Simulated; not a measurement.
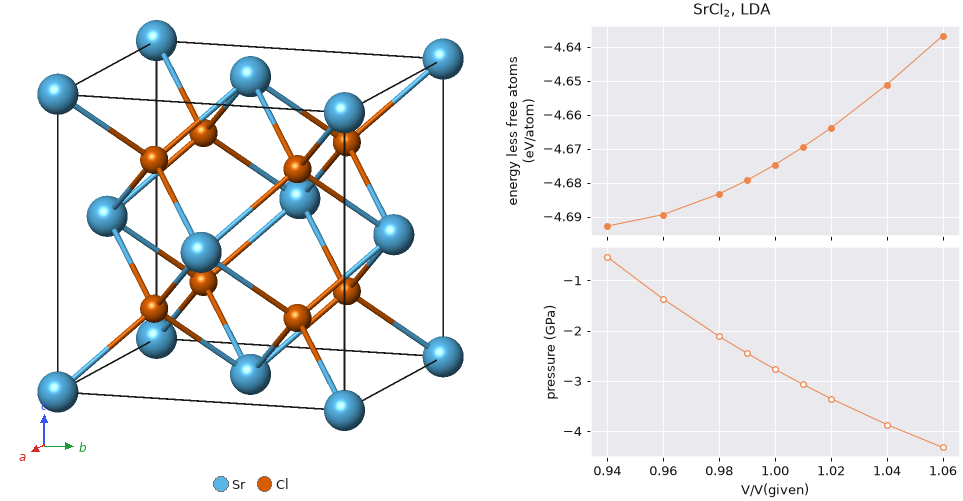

Computed with an electronic-structure code: periodic Kohn-Sham DFT of a crystal at fixed atoms, scaled to the stated factor times the given cell; pressure positive in compression, energy less spherical unpolarised free atoms. Level: LDA.

| setting | value |
| --- | --- |
| method | all-electron LAPW |
| relativity | scalar |
| k mesh | 8×8×8 |
| occupations | Fermi–Dirac |
| smearing width | 0.01 eV |
| basis error target | 1 (meV/atom) |
| nucleus | Gaussian |

Cell as given: a = 4.929 Å, b = 4.929 Å, c = 4.929 Å, α = 60.00°, β = 60.00°, γ = 60.00°; 3 atoms.

Energy less free atoms and pressure against V/V(given) for SrCl₂, space group Fm-3m (No. 225). The conventional cell is drawn beside the plot.

V(given) is 28.23 Å³/atom.

The energy less free atoms rises from −4.6928 eV/atom at V/V(given) 0.94 to −4.6367 eV/atom at 1.06. The pressure falls from −0.534 GPa at V/V(given) 0.94 to −4.322 GPa at 1.06.

Caveats: the volumes run don't bracket the minimum of the energy, so any equilibrium value is extrapolated.

Cost: 8 timed runs behind this (inputs of 3 atoms) took 12 to 23 s of wall time each (median 14 s), on one thread of Arm Neoverse V1 or Arm Neoverse V2. The hosts were shared, so the times are rough. The program was a development build.
